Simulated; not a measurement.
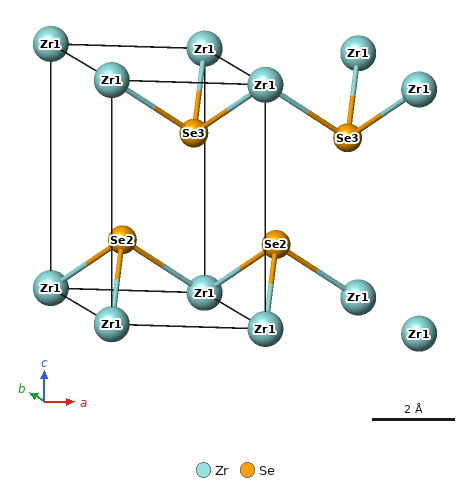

Figure 1. The structure as given in the input (ball-and-stick view of the cell of the calculation, repeated 2 × 1 × 1, seen slightly off an axis; atoms are numbered from 1 in the order of the input). Near neighbours in the crystal (not all of them lie inside the picture): Zr has 6 Se at 2.69 Å; Se has 3 Zr at 2.69 Å.

Single-point calculation of ZrSe₂

System: ZrSe₂ (P-3m1, 3 atoms in the cell).
Method: DFT, PBE, plane waves, PAW.

The structure derives from an entry of the Crystallography Open Database. The geometry comes from this level: r2scan-rvv10.

### Input file
```yaml
crystal:
  lattice:
    - [3.7893855136, 0.0, 0.0]
    - [-1.8946927568, 3.2817041195, 0.0]
    - [0.0, 0.0, 6.1806782015]
  atoms:
    - { symbol: Zr, position: [0.0, 0.0, 0.0] }
    - { symbol: Se, position: [0.3333333333, 0.6666666667, 0.253745324] }
    - { symbol: Se, position: [0.6666666667, 0.3333333333, 0.746254676] }
kpoints:
  mp_grid: { grid: [6, 6, 4] }
hamiltonian:
  xc: pbe
scf:
  occupations: { method: fixed }
  n_extra_bands: 4
  max_iter: 55
output:
  forces: true
  stress: true
  eigenvalues: true
total_charge: -0.05
```

Run on 4 CPU threads, shared host.

Launched with:
```bash
dft run input.yaml --threads 4 --pin off --max-ram 3686MiB --backend cpu --events-out ev --progress --plain --runs-dir out
```

### Output
```
Error: inconsistent input (total_charge, scf.occupations.method): -0.05 gives a fractional electron count (44.050) which fixed/explicit occupations and the σ = 0 step fill (a smearing width below the step floor) cannot realise — use a smearing method with a finite width, such as fermi_dirac, or give a charge that leaves a whole count
```

### What the run reported

```json
{"quantity": "outcome", "value": "refused by the program"}
{"quantity": "space group (tolerance 0.01 Å)", "value": "P-3m1 (164)"}
```

### What went wrong

Some settings of this run were drawn to be unusual or wrong. The program refused the input: “inconsistent input (total_charge, scf.occupations.method): -0.05 gives a fractional electron count (44.050) which fixed/explicit occupations and the σ = 0 step fill (a smearing width below the step floor) cannot realise — use a smearing method with a finite width, such as fermi_dirac, or give a charge that leaves a whole count”

Timing: the run behind this (3 atoms in its input) lasted 0.05 s of wall time on 4 threads (processor not recorded). The program was a development build.
